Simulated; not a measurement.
Cell and atoms:

```
CELL_PARAMETERS angstrom
-1.71308 -3.29832 5.73002
-1.88429 -3.27511 -5.77067
7.52255 -0.18926 0.10624
ATOMIC_POSITIONS crystal
Zr 0.00000 0.00000 0.00000
Zr 0.49919 0.51041 0.51236
Zr 0.51928 0.51130 0.01440
Zr 0.99622 0.98392 0.51002
S 0.77222 0.53714 0.84203
S 0.28465 0.05630 0.32926
S 0.27256 0.03772 0.82745
S 0.79178 0.54537 0.35246
S 0.20854 0.45734 0.17575
S 0.72203 0.96732 0.68608
S 0.69802 0.96999 0.18654
S 0.19443 0.45780 0.67574
```

Question: Give a crystallographic description of this input.

Answer: The material is ZrS₂. The structure is triclinic, space group P1. It is a distorted form of a primitive hexagonal structure, space group P-3m1 (No. 164) within 0.45 Å: cadmium iodide (CdI₂, 1T) type. Counting shared atoms by their share gives 4 Zr, 8 S, or 12 atoms. The Zr atoms are each bonded to six S in a distorted octahedral arrangement at 2.36 to 2.80 Å. S sits among three Zr in a trigonal pyramidal arrangement at 2.36 to 2.80 Å. Some metal-metal contacts may not be counted. The contacts within bonding distance build ZrS2 layers parallel to (1-10).

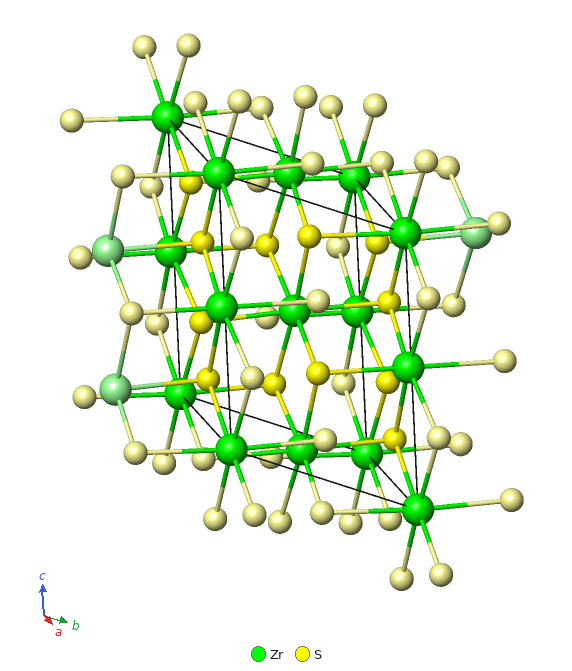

We look at a ball-and-stick model of the crystal slightly off an axis. The lines enclose the unit cell; boundary atoms appear with their images. Atoms just outside the outline that bond to atoms inside are added, in fainter colours.

Origin of the cell: a structure as deposited in the Crystallography Open Database. The cell was then strained or its atoms displaced on purpose. It was run through an electronic-structure code as a DFT input.

At this level of theory the run's own cell isn't at rest (stretched, at -8 GPa and force components up to 1.7 eV/Å), so its distances can differ from those at equilibrium, the more so the softer the solid.

The LDA single point behind this (12 atoms in its input) took 85 s (wall time) on 2 threads of Arm Neoverse V2, with a peak memory of 1.4 GiB. Command: `dft run input.yaml --threads 2 --pin off --max-ram 5120MiB --backend cpu --events-out ev --progress --plain --runs-dir out`. The host was shared, and the program was a development build.
